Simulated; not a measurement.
A series of calculations on SiS₂

**1. Relaxation**

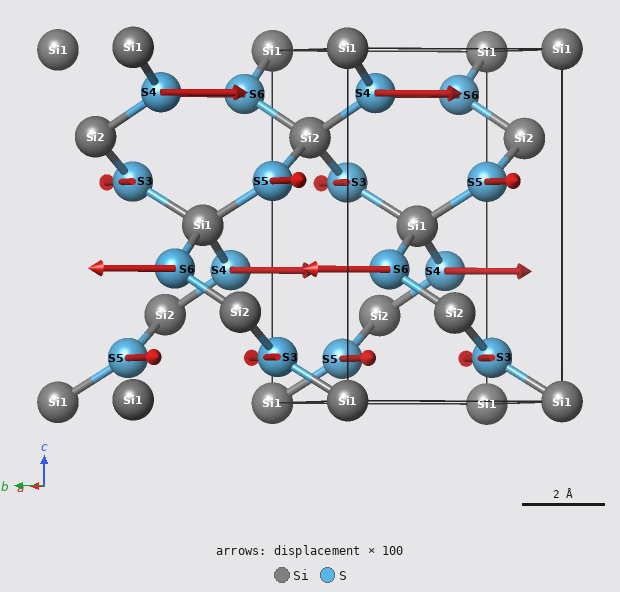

A relaxation of solid SiS$_{2}$ (built on the SiS2-type type). The starting structure is drawn; red arrows show the displacements (the part carried along by the change of the cell is left out), magnified 100 times.

The picture is a ball-and-stick view of the conventional cell (2 times the calculation's cell), repeated 1 × 2 × 1 with one cell outlined, seen from a free direction. Lengths and directions refer to the drawn axes.

Case: volume × 0.960.

These are results of DFT PBE, scalar-relativistic, plane waves, PAW, not measurements. Settings: plane-wave cutoff 420 eV; k-point mesh 8 × 8 × 8; occupations gaussian; smearing width 0.05 eV; no spin polarisation; cell relaxed at fixed volume; force threshold 0.01 eV/Å; at most 40 steps.

**Atoms of which element are displaced furthest, and by how much?**

Sulfur: up to 0.023 Å, against 0.000 Å for silicon.

**What did the optimiser do to the structure, and how much energy did it gain?**

After 2 accepted moves (3 points after the start) the energy has fallen by 1.6 meV per atom. Largest force component: 0.22 eV/Å at the start, 0.0021 eV/Å at the end. The pressure goes from 2.18 to 1.10 GPa. At 1 point the geometry stayed and the basis and grid were re-selected for the new cell (energy shift of less than 0.05 meV per atom at most each time). The largest moves relative to the cell, 0.023 Å, are those of S3, S4, S5 and S6. S6 goes along +b. Si stays in place. The drawn cell changes at constant volume: a = b 5.563 → 5.549 Å (−0.3 %), c 8.628 → 8.672 Å (+0.5 %). Some distances before and after: Si1–S3 2.136 → 2.148 Å. The space group stays I-42d (No. 122).

**2. Relaxation**

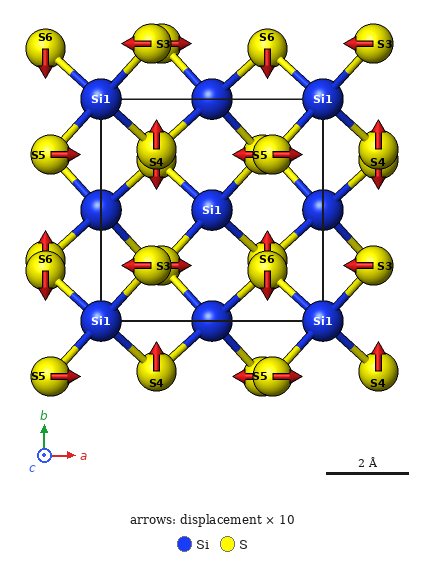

This is a relaxation of crystalline SiS2 (built on the SiS2-type type). The starting structure is drawn; red arrows show the displacements (the part carried along by the change of the cell is left out), 10 times their true length.

Style: ball-and-stick. Shown: the conventional cell (2 times the calculation's cell), along the c axis. Lengths and directions refer to the drawn axes.

Computed with an electronic-structure code, DFT PBE, scalar-relativistic, plane waves, PAW.

Input
```yaml
crystal:
  lattice:
    - [-2.7190033884, 2.7190033884, 4.373481834]
    - [2.7190033884, -2.7190033884, 4.373481834]
    - [2.7190033884, 2.7190033884, -4.373481834]
  atoms:
    - { symbol: Si, position: [0.0, 0.0, 0.0] }
    - { symbol: Si, position: [0.75, 0.25, 0.5] }
    - { symbol: S, position: [0.375, 0.3522, 0.4772] }
    - { symbol: S, position: [0.6478, 0.125, 0.0228] }
    - { symbol: S, position: [0.875, 0.8978, 0.5228] }
    - { symbol: S, position: [0.1022, 0.625, 0.9772] }
basis:
  ecutwfc: 420
  ecutrho_ratio: 4
kpoints:
  mp_grid: { grid: [8, 8, 8] }
hamiltonian:
  xc: pbe
scf:
  occupations: { method: gaussian, width: 0.05 }
output:
  forces: true
  stress: true
  eigenvalues: true
relax:
  f_tol: 0.01
  max_steps: 60
  cell: { stress_tol: 0.04 }
```

Command:
```bash
dft run input.yaml --threads 4 --pin off --max-ram 7168MiB --backend cpu --events-out ev --progress --plain --runs-dir out
```

Question: Atoms of which element are displaced furthest, and by how much?

Answer: Sulfur: up to 0.075 Å, against 0.000 Å for silicon.

Question: What happened in the run?

Answer: After 4 accepted moves (5 points after the start) the energy has fallen by 61.1 meV per cell of the calculation. The largest force component goes from 0.12 to 0.0019 eV/Å. Pressure: 2.53 GPa at the start and 0.03 GPa at the end. At 1 point the geometry stayed and the basis and grid were re-selected for the new cell (energy shift of 1.1 meV per cell of the calculation at most each time). The largest moves relative to the cell, 0.075 Å, are those of S3, S4, S5 and S6. S4 goes along +b. Si stays in place. The volume changes by +7.5 %, with a = b 5.438 → 5.646 Å (+3.8 %), c 8.747 → 8.726 Å (−0.2 %). Among the contacts that change: Si1–S3 2.138 → 2.154 Å. Among the angles between lasting bonds that change: Si1–S5–Si2 109.4° → 111.8°. The space group stays I-42d (No. 122).

**3. A change**

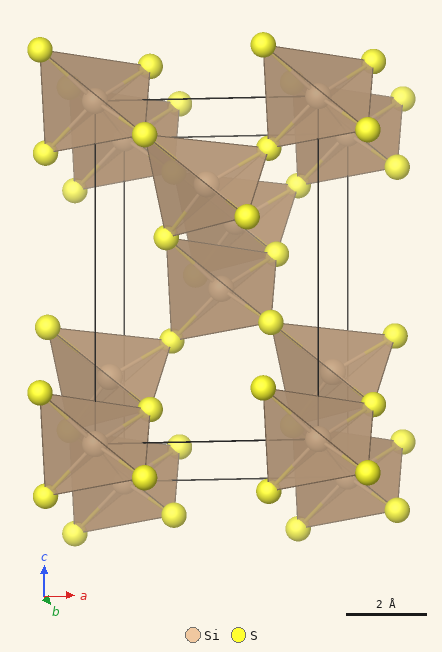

Reference structure: crystalline SiS₂ (built on the SiS2-type type). Style: polyhedral. Shown: the conventional cell (2 times the calculation's cell), from a free direction. Lengths and directions refer to the drawn axes.

Level of theory: DFT PBE, scalar-relativistic, plane waves, PAW. Settings: plane-wave cutoff 420 eV; k-point mesh 8 × 8 × 8; occupations gaussian; smearing width 0.05 eV; no spin polarisation.

The variant: The volume is changed by −4.0 %. The cell's shape and the atoms are relaxed at that volume.

What is the effect?

The drawn cell changes as follows: a = b 5.646 → 5.549 Å (−1.7 %), c 8.726 → 8.672 Å (−0.6 %); the volume changes by −4.0 %. The largest moves relative to the cell, 0.043 Å, are those of S atoms. Si stays in place. Among the bonded contacts that change: S–Si 2.154 → 2.148 Å. The space group stays I-42d (No. 122). Energy change: +3.1 meV per atom. The pressure goes from 0.0 to 1.1 GPa.

The changed structure in the same view:

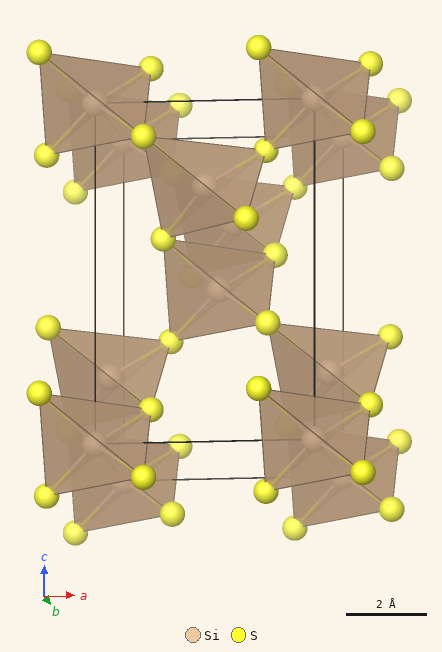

Wall times with 6 atoms in the input: PBE fixed-volume relaxation, 19 s; PBE cell relaxation, 28 s. They ran on 4 threads of Arm Neoverse V1. This isn't a like-for-like benchmark. The hosts were shared with other jobs. The program was a development build.
